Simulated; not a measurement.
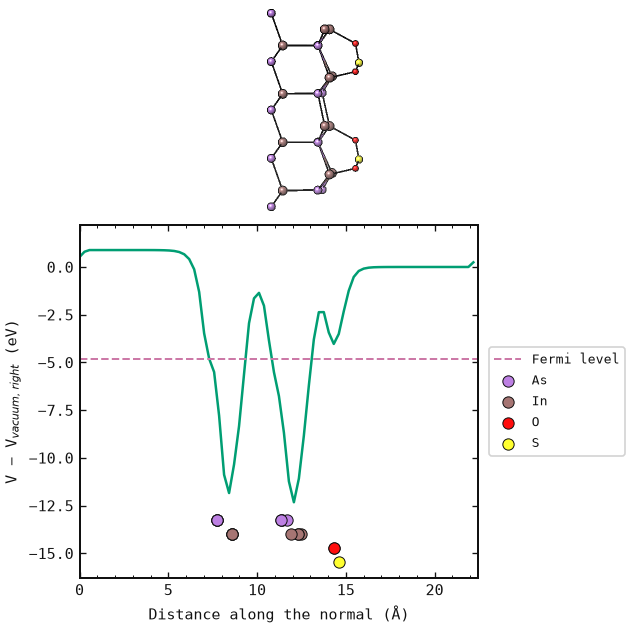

Plane-averaged electrostatic potential energy of an electron across the slab; circles at the bottom mark the heights of the atoms. The structure is drawn too.

Calculation on a (111) slab cut from InAs (F-43m), of composition In8As8SO2 (not the bulk's), ended by In above and As below, 19 atoms in the cell, the whole at its places in the relaxed adsorbed structure.

DFT PBE, scalar-relativistic, plane waves, PAW, no spin polarisation, 3×3×1 k mesh, 420 eV cutoff.

Q: Read off the work function of each face.

A: The work function is 4.80 eV at the right face and 5.68 eV at the left.

Q: How thick are slab and vacuum?

A: The outermost atoms are 6.9 Å apart, which leaves 15.6 Å of vacuum in a cell 22.5 Å high.

Q: Do the two faces differ, and what does that say about the slab's dipole?

A: The vacuum level is 0.89 eV higher at the left than at the right, so the slab carries a dipole along its normal; the ramp in the vacuum, at or near the edge of the plot, is the dipole correction that keeps each side flat.

Timing: the PBE single point behind this (19 atoms in its input) took 55 s (wall time) on 4 threads of Intel Xeon Platinum 8259CL (Skylake/Cascade Lake), with a peak memory of 4 GiB. The host was shared with other jobs. The program was a development build.
